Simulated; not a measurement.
YZn₁₇O₁₈ (cell with a defect)

```yaml
crystal:
  lattice:
    - [4.84578, -2.79771, -5.21394]
    - [-4.84578, -2.79771, -5.21394]
    - [0.00000, 5.59542, -5.21394]
  atoms:
    - { symbol: Y, position: [0.28071, 0.28071, 0.94738] }
    - { symbol: Zn, position: [0.93766, 0.27740, 0.28366] }
    - { symbol: Zn, position: [0.61700, 0.93766, 0.94407] }
    - { symbol: Zn, position: [0.61700, 0.27740, 0.60433] }
    - { symbol: Zn, position: [0.27740, 0.93766, 0.28366] }
    - { symbol: Zn, position: [0.93766, 0.61700, 0.94407] }
    - { symbol: Zn, position: [0.94367, 0.94367, 0.61034] }
    - { symbol: Zn, position: [0.60710, 0.60710, 0.27377] }
    - { symbol: Zn, position: [0.27740, 0.61700, 0.60433] }
    - { symbol: Zn, position: [0.21932, 0.56388, 0.23055] }
    - { symbol: Zn, position: [0.88784, 0.55697, 0.55450] }
    - { symbol: Zn, position: [0.56388, 0.21932, 0.23055] }
    - { symbol: Zn, position: [0.56388, 0.56388, 0.88599] }
    - { symbol: Zn, position: [0.22050, 0.22050, 0.54723] }
    - { symbol: Zn, position: [0.88784, 0.88784, 0.22363] }
    - { symbol: Zn, position: [0.88057, 0.22050, 0.88717] }
    - { symbol: Zn, position: [0.55697, 0.88784, 0.55450] }
    - { symbol: Zn, position: [0.22050, 0.88057, 0.88717] }
    - { symbol: O, position: [0.14429, 0.14429, 0.81095] }
    - { symbol: O, position: [0.82225, 0.15071, 0.14988] }
    - { symbol: O, position: [0.48322, 0.82225, 0.81737] }
    - { symbol: O, position: [0.48322, 0.15071, 0.48892] }
    - { symbol: O, position: [0.15071, 0.82225, 0.14988] }
    - { symbol: O, position: [0.82225, 0.48322, 0.81737] }
    - { symbol: O, position: [0.81814, 0.81814, 0.48481] }
    - { symbol: O, position: [0.47811, 0.47811, 0.14478] }
    - { symbol: O, position: [0.15071, 0.48322, 0.48892] }
    - { symbol: O, position: [0.08236, 0.44190, 0.10856] }
    - { symbol: O, position: [0.76073, 0.43274, 0.42740] }
    - { symbol: O, position: [0.44190, 0.08236, 0.10856] }
    - { symbol: O, position: [0.44190, 0.44190, 0.74903] }
    - { symbol: O, position: [0.09438, 0.09438, 0.42590] }
    - { symbol: O, position: [0.76073, 0.76073, 0.09941] }
    - { symbol: O, position: [0.75923, 0.09438, 0.76104] }
    - { symbol: O, position: [0.43274, 0.76073, 0.42740] }
    - { symbol: O, position: [0.09438, 0.75923, 0.76104] }
```

Spin-polarised.

Level of theory: DFT PBEsol, scalar-relativistic, plane waves, PAW.

Core electrons are frozen (PAW), and the valence fields are smoothed inside the atomic spheres.

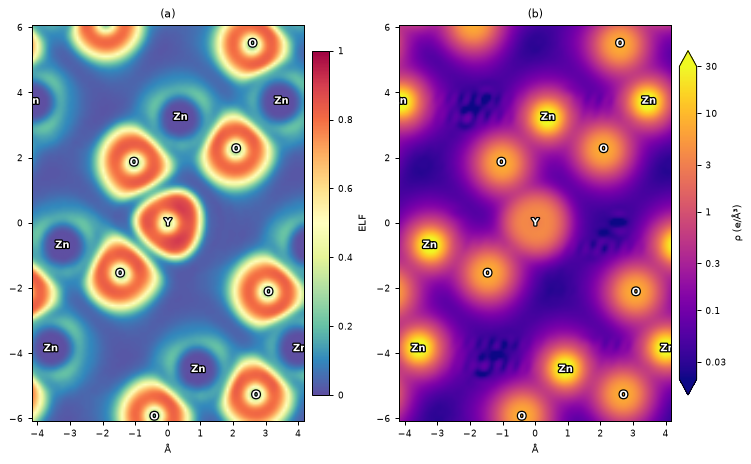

Figure 1. (a) ELF; (b) valence electron density on the (011̄) plane of the calculation cell.

> Describe what can be read from this map.

The section cuts through Y, Zn and O sites. Zn–O (1.96 Å): ρ is about 0.63 e/Å³ halfway; the ELF peaks at about 0.85 in the valence shell of O, 0.6 Å from its nucleus, and is about 0.25 at the midpoint: no localised pair shows between them. Y–O (2.11 Å): the density is about 0.65 e/Å³ at the midpoint; the ELF peaks at about 0.85 in the valence shell of O, 0.6 Å from its nucleus, and drops to about 0.20 between the two atoms: no shared electron pair shows on this line. The density dies away to nearly zero in the voids. The features right at Y lie inside the PAW spheres, where the map follows smoothed inner orbitals and isn't to be read closely.

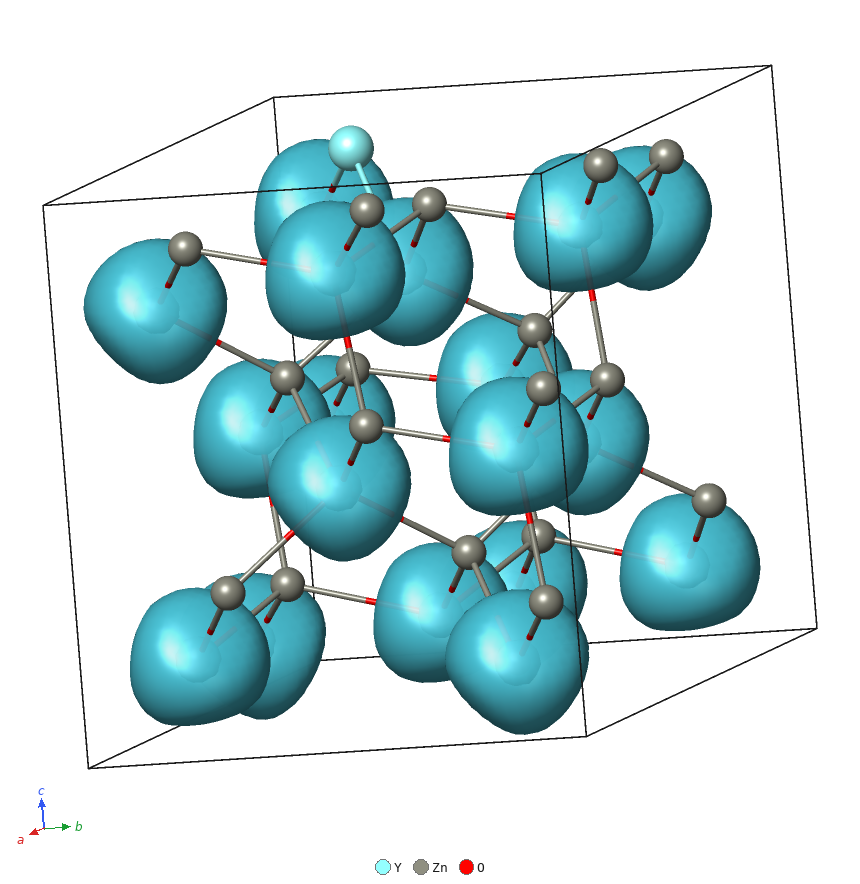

Figure 2. Isosurface of the electron localisation function at 0.6 (cyan), seen at an oblique angle. Core shells and regions of very low density are left out. Sticks mark near contacts.

> Identify the bonds, lone pairs and shells in this picture.

At this value the surface marks out 18 regions wrapped around O (the valence shell of each), counted in one cell of 36 atoms. Any copies at cell faces, edges or corners count once.


Zn–O (1.94 Å): the ELF peaks at about 0.85 in the valence shell of O, 0.6 Å from its nucleus, and is about 0.25 at the midpoint: no localised pair shows between them.

> Does the calculation make it a metal, or give it a gap?

It has no gap at the Fermi level in this calculation.

The PBEsol relaxation behind this (36 atoms in its input) took 60 s of wall time on 8 threads of Arm Neoverse V1, with a peak memory of 1.8 GiB. The command was `dft run input.yaml --threads 8 --pin off --max-ram 16384MiB --backend cpu --events-out ev --progress --plain --runs-dir out`. The host was shared, and the program was a development build.
